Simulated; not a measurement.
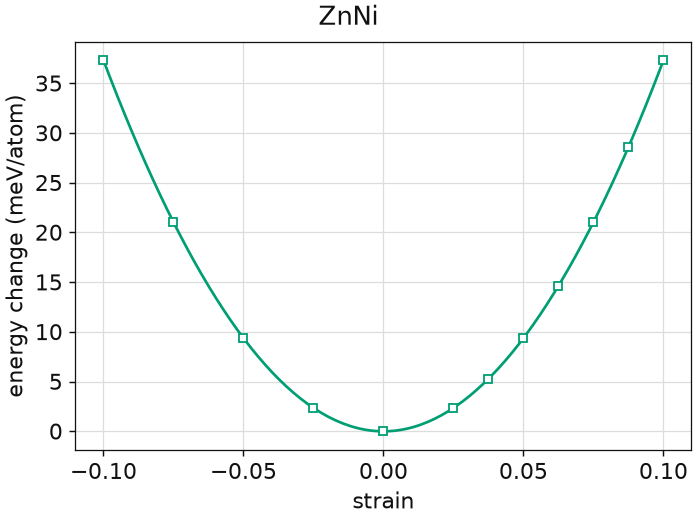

Plotted: energy change against strain for ZnNi, space group P4/mmm (No. 123).

The given structure:
```
CELL_PARAMETERS angstrom
2.75418 0.00000 0.00000
0.00000 2.75418 0.00000
0.00000 0.00000 3.21400
ATOMIC_POSITIONS crystal
Zn 0.50000 0.50000 0.50000
Ni 0.00000 0.00000 0.00000
```

Method: homogeneous strain of a crystal along one Voigt pattern with engineering shear, fractional coordinates fixed, by plane-wave density functional theory with PAW datasets, free energies less that of the undisturbed cell, pressure positive in compression; scalar-relativistic. Level: r2SCAN, no spin polarisation.

- wave cutoff: 500 eV
- k mesh: 18×18×14
- occupations: Gaussian
- smearing width: 0.15 eV
- k shift: (0, 0, 0) (mesh steps)
- start: as given
- strain pattern: (0, 0, 0, 0, 1, 0) (xx yy zz yz xz xy with engineering shear)

The points at strain −0.075, −0.025, 0.05 and 0.1 follow from computed ones by symmetry.

From this curve and the settings, what does the calculation give for the tensile stress summed over the strain pattern and pressure at the same points?

The tensile stress summed over the strain pattern rises from −10.1 GPa at strain −0.1000 to 10.1 GPa at 0.1000, and changes sign near 0.000. The pressure goes from −6.120 GPa at strain −0.1000 to −6.120 GPa at 0.1000, not monotonically, with a low of −7.926 GPa at 0.0000.

```csv
strain,tensile stress summed over the strain pattern (GPa),pressure (GPa)
-0.1000,-10.1,-6.120
-0.0750,-7.6,-6.914
-0.0500,-5.1,-7.478
-0.0250,-2.6,-7.814
0.0000,0.0,-7.926
0.0250,2.6,-7.814
0.0375,3.8,-7.674
0.0500,5.1,-7.478
0.0625,6.4,-7.225
0.0750,7.6,-6.914
0.0875,8.8,-6.546
0.1000,10.1,-6.120
```

Caveats: no spin polarisation, a magnetic state may lie lower; reference crystal is not relaxed.

Time and hardware: 8 of the runs behind this (r2SCAN single point; inputs of 2 atoms) took 39 s to 2.4 min of wall time each (median 1.9 min), on one thread of Arm Neoverse V1. Launch command: `dft run input.yaml --threads 1 --pin off --max-ram 2560MiB --backend cpu --events-out ev --progress --plain --runs-dir out`. The hosts were shared, and the program was a development build.
